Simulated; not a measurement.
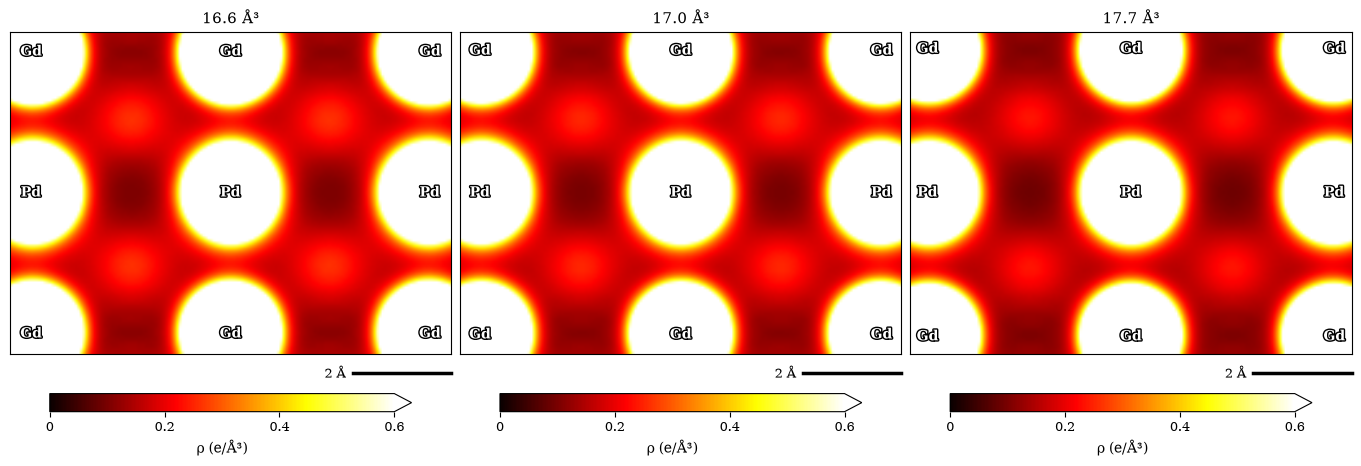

GdPd3. The valence charge density (pseudo) of cells scaled evenly to different volumes (given per atom above each panel), on the (110) plane of each (indices in the axes of the cell below), at one length scale and on one colour scale.

Spin-polarised.

The calculation used Kohn-Sham DFT of a periodic cell, r2SCAN, built-in PAW.

Core electrons are frozen (PAW), and the valence fields are smoothed inside the atomic spheres.

The largest cell:

```
CELL_PARAMETERS angstrom
4.13369 0.00000 0.00000
0.00000 4.13369 0.00000
0.00000 0.00000 4.13369
ATOMIC_POSITIONS crystal
Gd 0.00000 0.00000 0.00000
Pd 0.50000 0.50000 0.00000
Pd 0.50000 0.00000 0.50000
Pd 0.00000 0.50000 0.50000
```

| volume (Å³/atom) | Gd–Pd contact in the plane (Å) | ρ at its midpoint (e/Å³) | pressure (GPa) | largest moment (μB) | 
| --- | --- | --- | --- | --- |
| 16.64 | 2.866 | 0.240 | 6.7 | 7.00 | 
| 16.98 | 2.885 | 0.231 | 3.5 | 7.01 | 
| 17.32 | 2.904 | ? | ? | ? | 
| 17.66 | 2.923 | 0.216 | −1.9 | 7.02 | 

Question: Estimate the missing row, and compare with the calculation.

Answer: Over the known rows ln ρ falls by 1.84 per Å of Gd–Pd distance (a least-squares line), which gives 0.224 e/Å³ at 2.904 Å; the calculation gives 0.223 e/Å³. For the pressure, a straight line in volume between the neighbouring rows gives 0.8 GPa; the calculation gives 0.6. For the largest moment, a straight line in volume between the neighbouring rows gives 7.01 μB; the calculation gives 7.01.

Run times: 4 timed runs behind this (r2SCAN single point; inputs of 4 atoms) needed 15 to 16 s of wall time each, on 2 threads of Arm Neoverse V2. Launch command: `dft run input.yaml --threads 2 --pin off --max-ram 5120MiB --backend cpu --events-out ev --progress --plain --runs-dir out`. The hosts were shared, so the times are rough. The program was a development build.
